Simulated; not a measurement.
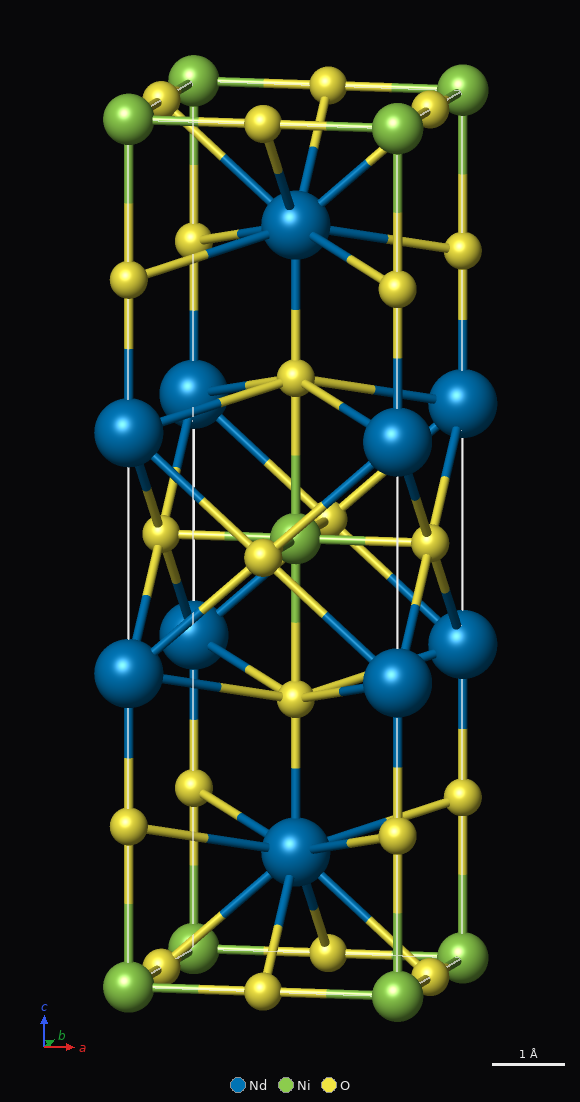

An orthographic ball-and-stick view of the structure, slightly off an axis. The outline marks the conventional unit cell.

Treated as bonds: Nd–O up to 2.97 Å, Ni–O up to 2.47 Å (cut-off distances).

Read off the composition.

Nd$_{2}$NiO$_{4}$. The cell holds 4 Nd, 2 Ni, 8 O, counting shared atoms by their share.

What lattice type does the structure have?

Body-centred tetragonal.

Give the prototype.

K₂NiF₄ type.

Give the coordination environment of Ni.

Six O in a distorted octahedral arrangement at about 1.9 to 2.3 Å.

The geometry is that of a structure as deposited in the Crystallography Open Database, without relaxation. It went into a calculation with the program.

Timing: the run behind this (7 atoms in its input) took 5 min (wall time) on one thread (processor not recorded). The program was a development build.
